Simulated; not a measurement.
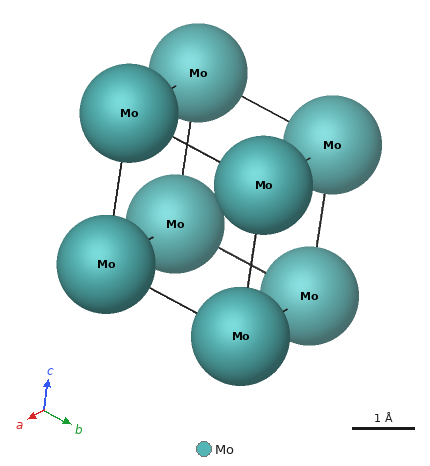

Structure drawing (spheres-only), viewed slightly off an axis. The outline marks the simulation cell.

This input was run:
```yaml
crystal:
  lattice:
    - [-1.44532, 1.44532, 1.44532]
    - [1.44532, -1.44532, 1.44532]
    - [1.44532, 1.44532, -1.44532]
  atoms:
    - { symbol: Mo, position: [0.0, 0.0, 0.0] }
basis:
  ecutwfc: 420
kpoints:
  mp_grid: { grid: [22, 22, 22] }
hamiltonian:
  xc: pbesol
scf:
  occupations: { method: gaussian, width: 0.15 }
output:
  forces: true
  stress: true
  eigenvalues: true
```

Level of theory and settings: DFT PBEsol, scalar-relativistic, plane waves, PAW, plane-wave cutoff 420 eV, k-mesh 22×22×22, Gaussian smearing of 0.15 eV, no spin polarisation.

### What is the electronic character?

No gap: in this calculation bands cross the Fermi level.

### What pressure does the calculation give for this cell?

The computed pressure is 108.0 GPa (compressed: it would expand).

The structure comes from a structure as deposited in the Crystallography Open Database. The cell was then strained or its atoms displaced on purpose. It went into a calculation with the program.

At this level of theory the cell isn't at rest (compressed, at 108 GPa), so its distances can differ from those at equilibrium, the more so the softer the solid.

Cost: the PBEsol single point behind this needed 3.9 s on one thread (processor not recorded). The program was a development build.
